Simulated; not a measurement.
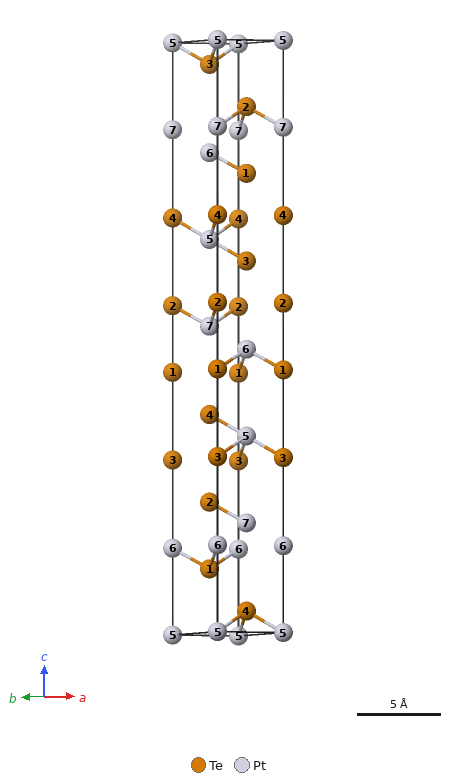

Fig. 1: The input geometry (ball-and-stick view of the cell 3 times as large as that of the calculation, set on its symmetry axes, seen at an oblique angle; atoms are numbered from 1 in the order of the input). An atom can appear more than once, as a periodic image.

## Single-point calculation, with input and output: Pt₃Te₄

System: Pt₃Te₄ (R-3m, 7 atoms in the cell).
Method: DFT PBE, scalar-relativistic, plane waves, PAW, PAW set soft_1, no spin polarisation.

The structure derives from an entry of the Crystallography Open Database. Figures and captions count atoms from 1; the log counts them from 0 in places.

The program's output
```
basis.fft_grid_basis auto: the FFT boxes are laid along the combinations [[1, -1, 0], [0, 1, 0], [0, -1, 1]] of the cell's own vectors, 4.080, 12.220 and 4.080 Å long. The dense box has 30×90×30 points. Along the cell's own vectors, as sized, it would have 90×90×90, 9.00 times as many. Of the 12 symmetry operations that the crystal satisfies within crystal.symmetry.tolerance (time reversal apart; of a slab, those that keep its plane) the dense box along the cell's own vectors carries 12, and the one as laid loses 8 of those. basis.fft_grid_basis: typed keeps the cell's own vectors: state it where this run's energies or levels are differenced outside the engine with another run's, or held beside a run that keeps those vectors. Those combinations have planes normal to reciprocal vector 3, as the cell's own vectors have. Each planar average written beside output.write_density, output.write_potential has a row for each plane of the box: 30. The volumetric files lie along those combinations, not along the cell's own vectors: a cube or XSF file states them, and fields.json those of NumPy files.
Engine: dft, aarch64-unknown-linux-gnu
Pseudopotentials: kind: paw
Pseudopotential: Te, paw, valence charge 16, recommended cutoff 420 eV (normal), [file]
Pseudopotential: Pt, paw, valence charge 18, recommended cutoff 420 eV (normal), [file]
Functional definition: PBE
  parameter kappa = 0.804
  parameter beta = 0.06672455060314922
  exchange = pbe_x(kappa = kappa, mu = beta*pi^2/3)
  correlation = pbe_c(beta = beta)
Crystal: 7 atoms, lattice volume = 172.854 Å³
Basis set: ecut = 420 eV, 3395 PW (Γ), FFT grids on a1−a2, a2, −a2+a3, exchange–correlation on 60×180×60 points (8 copies of the dense FFT grid, shifted against one another)
Bands: 71, of which v1, the nominal top of the filled ones, is band 59 counted from 1 (58 counted from 0)
Symmetry: 12 space group operations
Space group: R-3m (ITA 166), of the structure as read, at distance tolerance 5.6e-5 Å
k-points: 189 of 1728
Non-local potential: Te, projectors of the file, l = 0: 2, l = 1: 2, l = 2: 2, l = 3: 1
Non-local potential: Pt, projectors of the file, l = 0: 3, l = 1: 2, l = 2: 2, l = 3: 1
PAW form: soft (Blöchl's): semilocal exchange-correlation on the pseudo side does not see the compensation charge
PAW one-centre angular grid: Te, 590 points (default); XC on 64 Gauss nodes
PAW one-centre angular grid: Pt, 590 points (default); XC on 64 Gauss nodes
Initial density: superposition of atomic densities (chi_scale 0.1, normalization cell, long waves kept (reshape's long-wave potential 0.40 eV rms))
Initial wavefunctions: pseudopotential atomic-orbital guess
Functional: x = pbe(κ = 0.804, μ = 0.2195149727645171), c = pbe(β = 0.06672455060314922)
SCF iter   1: F=—  HF=-65499.390010 eV  |F-HF|=—  |Δ(HF+E_count)|=         —  Δρ=7.61e-2  dr2=1.83e1  ethr=3.10e-3  ⟨swp⟩=8.2  Hψ=55957  notcnv=0  defer=76
preconditioner: auto → Kerker (q_TF=auto, 2.560 Å⁻¹)  [metal: Δε(μ)=0.002 eV  Ē_g=8.163 eV  σ=0.150 eV  W_gap=0.01  n_scr=50 (ndim 8)  ℏωp=20.8 eV  f_vac=0.009  D(μ)=3.84/eV (n_scr^D=30)]
SCF iter   2: F=—  HF=-65497.482290 eV  |F-HF|=—  |Δ(HF+E_count)|=    1.91e0  Δρ=3.72e-2  dr2=5.64e0  ethr=3.10e-3  ⟨swp⟩=2.3  Hψ=19769  notcnv=0  defer=937
SCF iter   3: F=—  HF=-65496.888996 eV  |F-HF|=—  |Δ(HF+E_count)|=   5.93e-1  Δρ=5.70e-3  dr2=5.36e-1  ethr=3.10e-3  ⟨swp⟩=2.0  Hψ=17315  notcnv=0  defer=937
SCF iter   4: F=—  HF=-65496.861461 eV  |F-HF|=—  |Δ(HF+E_count)|=   2.75e-2  Δρ=1.59e-3  dr2=7.11e-2  ethr=4.54e-4  ⟨swp⟩=1.1  Hψ=15519  notcnv=0  defer=926
SCF iter   5: F=—  HF=-65496.856344 eV  |F-HF|=—  |Δ(HF+E_count)|=   5.12e-3  Δρ=7.53e-4  dr2=1.33e-2  ethr=6.02e-5  ⟨swp⟩=1.0  Hψ=12380  notcnv=0  defer=926
SCF iter   6: F=—  HF=-65496.855211 eV  |F-HF|=—  |Δ(HF+E_count)|=   1.13e-3  Δρ=3.36e-4  dr2=5.62e-4  ethr=1.12e-5  ⟨swp⟩=1.4  Hψ=12474  notcnv=0  defer=926
SCF iter   7: F=—  HF=-65496.855189 eV  |F-HF|=—  |Δ(HF+E_count)|=   2.13e-5  Δρ=1.31e-4  dr2=4.25e-5  ethr=4.76e-7  ⟨swp⟩=2.0  Hψ=21235  notcnv=0  defer=926
SCF iter   8: F=—  HF=-65496.855221 eV  |F-HF|=—  |Δ(HF+E_count)|=   3.12e-5  Δρ=4.26e-5  dr2=6.34e-6  ethr=3.60e-8  ⟨swp⟩=2.5  Hψ=20723  notcnv=0  defer=929
SCF iter   9: F=—  HF=-65496.855223 eV  |F-HF|=—  |Δ(HF+E_count)|=   2.75e-6  Δρ=1.43e-5  dr2=5.99e-7  ethr=5.37e-9  ⟨swp⟩=2.0  Hψ=17464  notcnv=0  defer=929
SCF iter  10: F=-65496.855224 eV  HF=-65496.855224 eV  |F-HF|=1.08e-8  |Δ(HF+E_count)|=   2.05e-7  Δρ=4.57e-6  dr2=5.11e-8  ethr=8.47e-11  ⟨swp⟩=18.2  Hψ=108079  notcnv=0
SCF 1 converged in 10 iterations: F = -65496.855224 eV  dr2 = 5.11e-8
  greatest PAW one-centre occupation: 1.000 electrons in one spin orbital (limit 2), on the Pt atom at site 4 (counted from 0), in its partial waves of l = 0
```

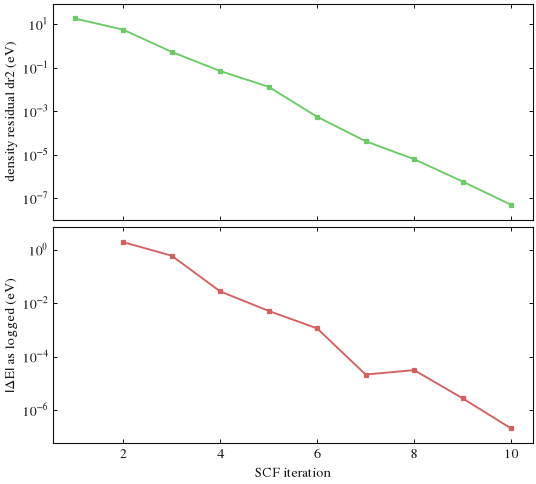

Fig. 2: Convergence of the self-consistent field: density residual dr2 and size of the energy change against the SCF iteration. The residual falls at every step.

```
SCF converged after 10 iterations
Free energy (F): -65496.855224 eV
Harris-Foulkes:  -65496.855224 eV  (|F-HF|=1.08e-8)
Internal energy: -65496.829072 eV  (E = F + TS)
E sigma→0 (E₀):  -65496.842148 eV
Entropy (-TS):   -0.026152 eV (-3.736 meV/atom)
Fermi energy:    13.082538 eV
--- Per-component energies (eV) ---
  E_band       = -1728.341746
  E_kinetic    = 2476.441814
  E_local      = -13204.790933  (includes V_loc(G=0)·N_el)
  E_nonlocal   = 870.272964
  E_hartree    = 5940.662296
  E_xc         = -1186.517486
  E_vxc        = -1221.302519  (∫ρ·V_xc dr)
  E_paw        = -47132.893409  (= ΣΔE_a)
  E_vpaw       = -2530.288858  (= ΣTr[D̂ρ^β])
  E_aug_tail   = 0.003614  (compensation charges beyond the density's cutoff)
  E_ewald      = -13260.007932
  E_smearing   = -0.026152  (= −TS)
  E_closure    = -0.000000  (closes the sum)
  Σ components = -65496.855224   (vs F -65496.855224, Δ=0.00e0)
--- Forces (eV/Å), atoms counted from 1 ---
  atom   1  Te     0.00000000    -0.00000000     0.78075577
  atom   2  Te    -0.00000000     0.00000000    -0.78075577
  atom   3  Te    -0.00000000     0.00000000    -0.01502464
  atom   4  Te     0.00000000    -0.00000000     0.01502464
  atom   5  Pt    -0.00000000    -0.00000000    -0.00000000
  atom   6  Pt     0.00000000     0.00000000    -0.34813139
  atom   7  Pt    -0.00000000    -0.00000000     0.34813139
  max |Σ_I F_I| component: 1.11e-16 eV/Å
--- Stress (GPa, compression-positive) ---
       -2.748641      -0.000000       0.000000
       -0.000000      -2.748641      -0.000000
        0.000000      -0.000000      -1.432229
  P = ⅓ Tr σ = -2.3098 GPa (-23.098 kbar)
--- Band table (eV; the first three rows and the last of 189) ---
  k-point 0: bands = ["-85.8584", "-85.1146", "-85.0972", "-40.0454", "-40.0454", "-39.9363", "-39.3647", "-39.3647", "-39.2489", "-39.2489", "-39.2038", "-39.1252", "-24.2502", "-24.2502", "-24.2454", "-24.2450", "-24.2450", "-24.2447", "-24.2433", "-24.2433", "-24.2369", "-24.2369", "-24.1759", "-24.1759", "-24.1759", "-24.1759", "-24.1588", "-24.1588", "-24.1586", "-24.1586", "-24.1531", "-24.1516", "-0.2672", "0.8220", "0.8393", "2.2810", "6.7474", "7.7689", "7.7689", "8.1966", "8.1966", "8.6788", "8.7093", "8.8131", "8.8131", "9.6225", "9.6225", "10.3748", "10.3748", "11.1289", "11.3494", "11.4824", "11.4824", "11.5697", "12.4382", "12.4382", "13.6139", "13.6139", "14.0984", "14.9652", "14.9652", "15.0415", "15.0510", "15.0510", "16.5382", "17.7696", "18.1561", "18.3328", "18.8550", "18.8550", "19.4878"]
  k-point 1: bands = ["-85.8584", "-85.1143", "-85.0975", "-40.0456", "-40.0455", "-39.9363", "-39.3656", "-39.3645", "-39.2553", "-39.2481", "-39.1977", "-39.1253", "-24.2501", "-24.2500", "-24.2455", "-24.2453", "-24.2450", "-24.2447", "-24.2430", "-24.2429", "-24.2370", "-24.2368", "-24.1759", "-24.1759", "-24.1758", "-24.1758", "-24.1589", "-24.1588", "-24.1586", "-24.1585", "-24.1530", "-24.1515", "-0.1967", "0.8425", "0.9174", "2.2706", "6.8247", "7.7093", "7.8058", "8.1974", "8.2032", "8.5573", "8.7593", "8.8797", "8.9001", "9.5524", "9.5811", "10.2474", "10.2861", "10.9154", "11.3269", "11.4794", "11.5691", "11.6106", "12.3463", "12.3508", "13.0169", "13.6535", "14.0241", "14.4796", "14.5298", "15.0558", "15.3523", "15.3659", "16.9740", "17.7091", "18.1567", "18.3971", "18.8505", "19.1333", "19.5187"]
  k-point 2: bands = ["-85.8584", "-85.1135", "-85.0983", "-40.0461", "-40.0456", "-39.9362", "-39.3680", "-39.3639", "-39.2686", "-39.2459", "-39.1854", "-39.1257", "-24.2500", "-24.2495", "-24.2462", "-24.2456", "-24.2450", "-24.2447", "-24.2423", "-24.2420", "-24.2372", "-24.2366", "-24.1760", "-24.1760", "-24.1754", "-24.1753", "-24.1591", "-24.1587", "-24.1587", "-24.1584", "-24.1528", "-24.1512", "0.0085", "0.9512", "1.0876", "2.2397", "7.0274", "7.5994", "7.9069", "8.0633", "8.2370", "8.4445", "8.7872", "9.0447", "9.1403", "9.2944", "9.4893", "10.0738", "10.0745", "10.3998", "11.2099", "11.4158", "11.5576", "11.6802", "12.1133", "12.1488", "12.4014", "13.2205", "13.5613", "14.1550", "14.2624", "14.7423", "15.3869", "15.8122", "16.9130", "17.9216", "18.3764", "18.7894", "18.9433", "19.0988", "19.8078"]
  k-point 188: bands = ["-85.8584", "-85.1146", "-85.0972", "-40.0454", "-40.0454", "-39.9363", "-39.3647", "-39.3647", "-39.2489", "-39.2489", "-39.2038", "-39.1252", "-24.2502", "-24.2502", "-24.2453", "-24.2450", "-24.2450", "-24.2447", "-24.2433", "-24.2433", "-24.2369", "-24.2369", "-24.1759", "-24.1759", "-24.1759", "-24.1759", "-24.1589", "-24.1589", "-24.1585", "-24.1585", "-24.1531", "-24.1516", "-0.2290", "0.4535", "1.3501", "2.0571", "7.4186", "7.5142", "7.7694", "7.7694", "8.1945", "8.1945", "8.8159", "8.8159", "9.1345", "9.6215", "9.6215", "10.3776", "10.3776", "10.8869", "11.4741", "11.4741", "11.5512", "12.3794", "12.4170", "12.4170", "12.9432", "13.8110", "13.8110", "14.4204", "14.4204", "15.4706", "15.4706", "15.7826", "16.5399", "17.1390", "18.4358", "18.6943", "18.6943", "18.7814", "19.5862"]
```

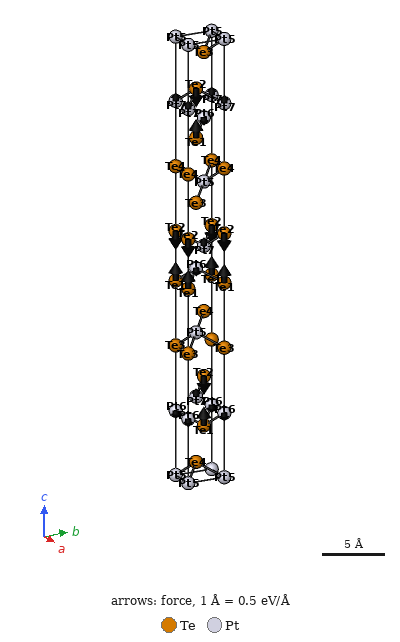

Fig. 3: Forces on the atoms as black arrows (ball-and-stick view of the cell 3 times as large as that of the calculation, set on its symmetry axes, seen slightly off an axis; atoms are numbered from 1 in the order of the input); the smallest are left out. The largest act on Te1, Te2 (0.78 eV/Å); Pt6, Pt7 (0.35 eV/Å). The geometry is not a stationary point of this energy.

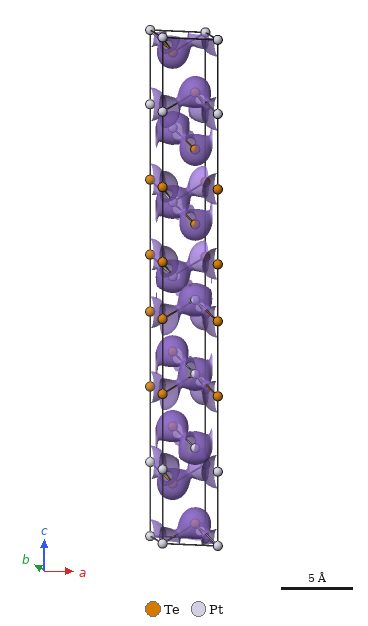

Fig. 4: Isosurface of the valence electron density at 0.4 e/Å³ (purple), seen slightly off an axis. Sticks mark near contacts. The outline is the cell set on symmetry axes. At this value the density is joined into sheets; it holds about 85 % of the electrons treated as valence (semicore included). On the grid the lowest density along these lines, outside the cores, is 0.47 e/Å³ (Te–Pt, 2.69 Å). The plotted fields are those of the smooth pseudo-waves, so they aren't physical inside the PAW spheres.

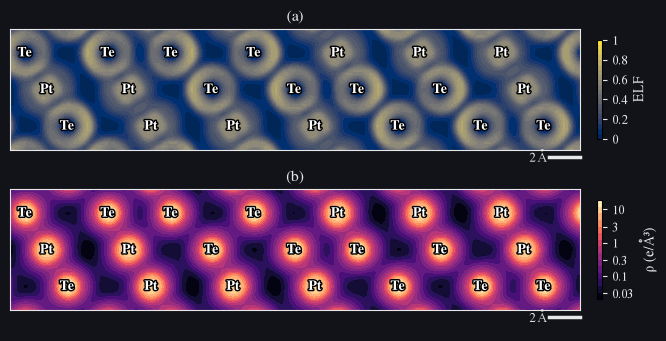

Fig. 5: (a) ELF; (b) valence charge density (pseudo) on the (110) plane of the conventional cell. Te–Pt (2.69 Å): the density is about 0.47 e/Å³ at the midpoint; the ELF is about 0.45 at the midpoint. Away from the nuclei the density in this plane falls to 0.02 e/Å³ at its lowest. The strong features right at Pt lie inside the PAW spheres (semicore, d or f shells) and say nothing about bonding.

This output came from the following input.

The input
```yaml
crystal:
  lattice:
    - [2.0399760311, 1.1777807107, 11.9905711159]
    - [-2.0399760311, 1.1777807107, 11.9905711159]
    - [0.0, -2.3555614215, 11.9905711159]
  atoms:
    - { symbol: Te, position: [0.4437079576, 0.4437079576, 0.4437079576] }
    - { symbol: Te, position: [0.5562920424, 0.5562920424, 0.5562920424] }
    - { symbol: Te, position: [0.2956084519, 0.2956084519, 0.2956084519] }
    - { symbol: Te, position: [0.7043915481, 0.7043915481, 0.7043915481] }
    - { symbol: Pt, position: [0.0, 0.0, 0.0] }
    - { symbol: Pt, position: [0.146594739, 0.146594739, 0.146594739] }
    - { symbol: Pt, position: [0.853405261, 0.853405261, 0.853405261] }
basis:
  ecutwfc: 420
kpoints:
  mp_grid: { grid: [12, 12, 12] }
hamiltonian:
  xc: pbe
  pseudopotentials: { kind: paw, paw: { folder: soft_1 } }
scf:
  occupations: { method: gaussian, width: 0.15 }
output:
  forces: true
  stress: true
  eigenvalues: true
  write_density: true
  write_potential: true
  elf: true
  volumetric_format: npy
```

Run as:
```bash
dft run input.yaml --threads 4 --pin off --max-ram 8192MiB --backend cpu --events-out ev --progress --plain --runs-dir out
```

Results in brief

```json
{"quantity": "outcome", "value": "converged"}
{"quantity": "space group (tolerance 0.01 Å)", "value": "R-3m (166)"}
{"quantity": "electrons treated", "value": "118"}
{"quantity": "free energy", "value": "−65496.8552 eV"}
{"quantity": "Fermi energy", "value": "13.083 eV"}
{"quantity": "gap on the k-point mesh", "value": "none (metallic)"}
{"quantity": "pressure", "value": "−2.31 GPa"}
{"quantity": "largest force (length of the vector)", "value": "0.781 eV/Å"}
{"quantity": "hardware", "value": "4 threads of Arm Neoverse V1, 24 GiB of memory available, shared host"}
{"quantity": "wall time", "value": "55 s (CPU time 3.6 min)"}
{"quantity": "peak memory", "value": "1.6 GiB"}
```

Remarks

Spin–orbit coupling is left out, which matters for Pt.
